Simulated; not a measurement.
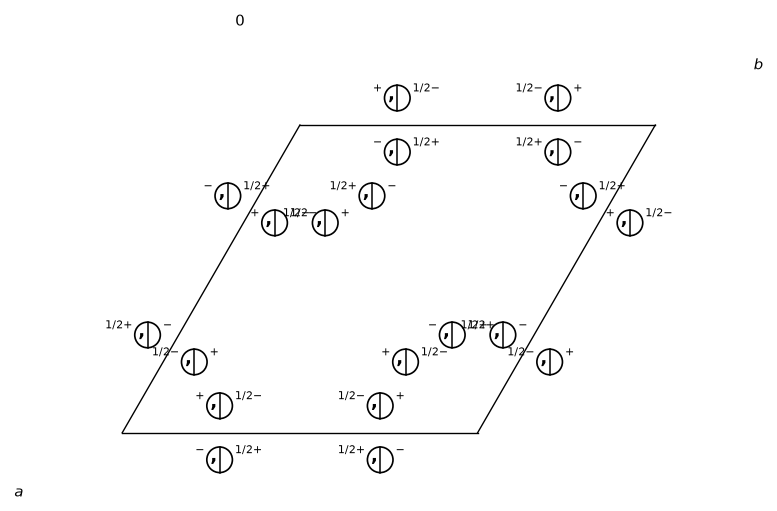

General positions of a space group, projected down c, computed from the operations of a computed or model structure of composition Ti2AlN.

A circle is a general position, a comma marks the mirror image, + and − with a fraction give the height (along the projection axis: ½+ is ½ plus the coordinate, − is its negative), and a split circle stands for two positions above each other.

### Identify the space group.

P6₃/mmc, No. 194; primitive hexagonal, point group 6/mmm, 24 general positions a cell.

### Write the general positions (in any order).

x, y, z
−x, −y, −z
x−y, x, z+1/2
−x+y, −x, −z+1/2
−y, x−y, z
y, −x+y, −z
−x, −y, z+1/2
x, y, −z+1/2
−x+y, −x, z
x−y, x, −z
y, −x+y, z+1/2
−y, x−y, −z+1/2
−y, −x, −z+1/2
y, x, z+1/2
−x, −x+y, −z
x, x−y, z
−x+y, y, −z+1/2
x−y, −y, z+1/2
y, x, −z
−y, −x, z
x, x−y, −z+1/2
−x, −x+y, z+1/2
x−y, −y, −z
−x+y, y, z

Cost: the PBE cell relaxation behind this (8 atoms in its input) took 81 s (wall time) on one thread of Intel Xeon Platinum 8375C (Ice Lake). The host was shared, and the program was a development build.
